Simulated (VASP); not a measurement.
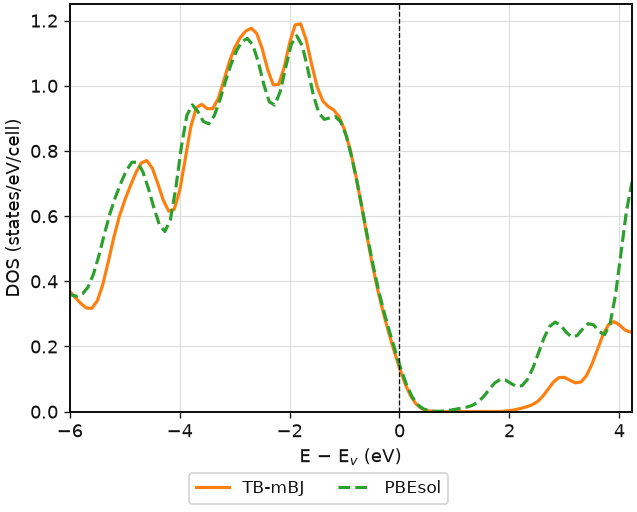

Total densities of states of zincblende SiC, space group F-43m, 2 atoms in the primitive cell (cubic a = 4.358 Å), by two methods on the same cell. The DOS curves are built from the levels of the k mesh with Gaussians 0.55 eV wide, which also blur the band edges; ripples of that width can come from the mesh. Each is counted from its own valence-band top.

**What changes from one method to the other?**

TB-mBJ gives a gap of 2.34 eV and PBEsol gives a gap of 1.23 eV.

Settings. TB-mBJ: VASP PAW PBE potentials, release 64 (Si, C), no spin polarisation, no spin-orbit coupling, 10×10×10 k mesh, 520 eV cutoff, Gaussian smearing of 0.02 eV (VASP). PBEsol: VASP PAW PBE potentials, release 64 (Si, C), no spin polarisation, no spin-orbit coupling, 10×10×10 k mesh, 520 eV cutoff, Gaussian smearing of 0.02 eV (VASP).

Gaps are the smallest over all k points computed. The PAW data sets were made with another functional. The cell was derived from a database entry in an earlier step, so it needn't be the measured one. LDA, GGA and most meta-GGA functionals understate gaps. TB-mBJ: this is a model potential built to give gaps, with no total energy.

Wall time of the runs with 2 atoms in the input: PBEsol band structure, 9.1 s; TB-mBJ band structure, 21 s. They ran on one MPI rank of Intel Xeon 6975P-C (Granite Rapids). Launch command: `mpirun -np 1 vasp_std > vasp.out`. This isn't a like-for-like benchmark. The hosts were shared with other jobs.
